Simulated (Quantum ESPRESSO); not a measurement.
# A series of single points on NdN

System: NdN (Fm-3m, 2 atoms in the cell).
Method: Kohn-Sham DFT of a periodic cell, PBE with D3(BJ), SSSP 1.3 efficiency PBE, spin-polarised (Quantum ESPRESSO 7.5).

The 7 runs differ only in the geometry, by an even scaling of the cell at fixed fractional positions. The structure derives from an entry of the Crystallography Open Database.

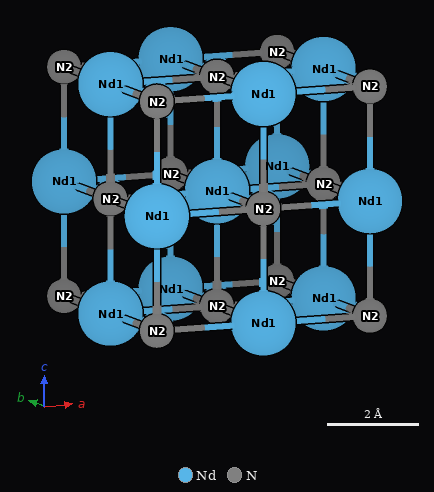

Figure 1. The structure of run 4 (ball-and-stick view of the cell 4 times as large as that of the calculation, set on its symmetry axes, seen slightly off an axis; atoms are numbered from 1 in the order of the input).

## Input of run 4
```
&CONTROL
  calculation = 'scf'
  prefix = 'pwscf'
  outdir = './tmp'
  pseudo_dir = './pseudo'
  tprnfor = .true.
  tstress = .true.
  disk_io = 'nowf'
/
&SYSTEM
  ibrav = 0
  nat = 2
  ntyp = 2
  ecutwfc = 60
  ecutrho = 480
  nbnd = 19
  occupations = 'smearing'
  smearing = 'fd'
  degauss = 0.00367493
  nspin = 2
  starting_magnetization(1) = 0.2143
  starting_magnetization(2) = 0
  vdw_corr = 'grimme-d3'
  dftd3_version = 4
/
&ELECTRONS
  conv_thr = 4d-10
  electron_maxstep = 120
  mixing_beta = 0.3
/
ATOMIC_SPECIES
Nd   144.2420 Nd.paw.z_14.atompaw.wentzcovitch.v1.2.upf
N     14.0070 N.pbe-n-radius_5.UPF
CELL_PARAMETERS angstrom
   0.0000000000    2.5660000000    2.5660000000
   2.5660000000    0.0000000000    2.5660000000
   2.5660000000    2.5660000000    0.0000000000
ATOMIC_POSITIONS crystal
Nd     0.5000000000    0.5000000000    0.5000000000
N      0.0000000000    0.0000000000    0.0000000000
K_POINTS automatic
9 9 9 0 0 0
```

Command:
```bash
OMP_NUM_THREADS=1 pw.x -in pw.in > pw.out
```

Run 5 differs from it as follows:
```diff
-   0.0000000000    2.5660000000    2.5660000000
-   2.5660000000    0.0000000000    2.5660000000
-   2.5660000000    2.5660000000    0.0000000000
+   0.0000000000    2.5829938727    2.5829938727
+   2.5829938727    0.0000000000    2.5829938727
+   2.5829938727    2.5829938727    0.0000000000
```

## Results, with one run withheld

| run | volume per atom (Å³) | free energy per atom, from the lowest run given (meV) | pressure (GPa) |
| --- | --- | --- | --- |
| 1 | 15.882 | 2.07 | 2.23 |
| 2 | 16.220 | 0.00 | −0.55 |
| 3 | 16.558 | 3.51 | −3.07 |
| 4 | 16.895 | 12.11 | −5.35 |
| 5 | 17.233 | ? | ? |
| 6 | 17.571 | 42.54 | −9.24 |
| 7 | 17.909 | 63.49 | −10.90 |

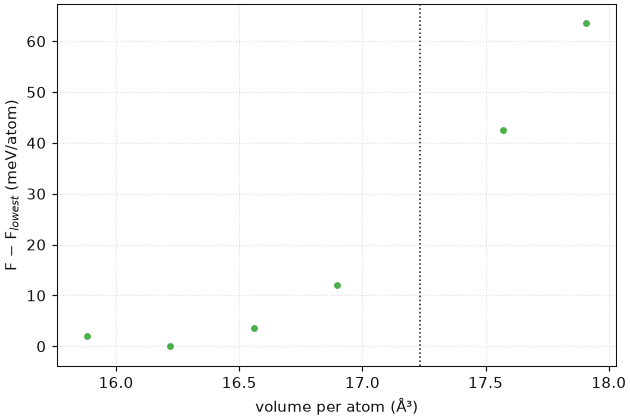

Figure 2. Free energy per atom of the runs given; the dotted line marks run 5.

What should run 5 give?

A cubic polynomial in V^(−2/3) (the Birch–Murnaghan form), fitted to the 6 runs given, misses them by at most 0.02 meV per atom. With x = V^(−2/3) − 0.15236 Å⁻², it reads F = 9.6386 − 4832.3 x + 6.0013e+05 x² + 1.7386e+05 x³ (meV per atom). At run 5 it gives 25.27 meV per atom, and the run itself gives 25.26. The slope of the fit gives a pressure −dF/dV of −7.25 GPa there, and the run prints −7.40 GPa. The two needn't agree exactly: the fit is approximate, and the printed stress carries an error of its own. The fit has its minimum at 16.171 Å³ per atom, where V d²F/dV² gives 130 GPa: the bulk modulus at this level, since symmetry fixes the shape and the positions.

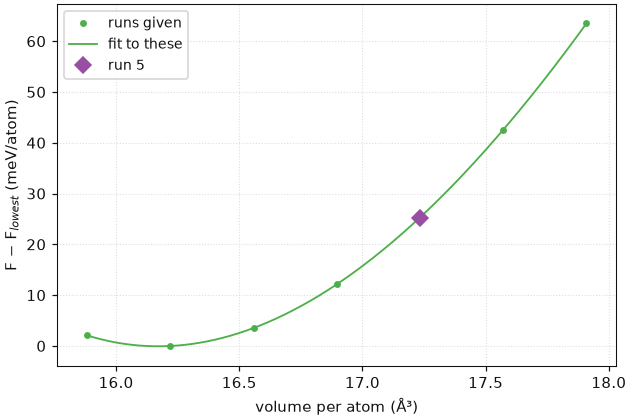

Figure 3. The fit and the withheld run.

## Some lines of the output (run 5)
```
[...]
     total energy              =    -557.81929370 Ry
     total energy              =    -557.81930976 Ry
     total energy              =    -557.81931223 Ry
     total energy              =    -557.81931122 Ry
     total energy              =    -557.81931270 Ry
     total energy              =    -557.81931387 Ry
     total energy              =    -557.81931418 Ry
     total energy              =    -557.81931427 Ry
     total energy              =    -557.81931428 Ry
     the Fermi energy is    13.0745 ev
!    total energy              =    -557.81931427 Ry
     The total energy is F=E-TS. E is the sum of the following terms:
     Computing stress (Cartesian axis) and pressure
          total   stress  (Ry/bohr**3)                   (kbar)     P=      -74.00
```

Cost: 7 timed runs behind this (PBE+D3(BJ) single point; inputs of 2 atoms) took 2 to 2.7 min of wall time each (median 2.1 min), on one thread of Arm Neoverse V2. The hosts were shared with other jobs, which can slow a run.
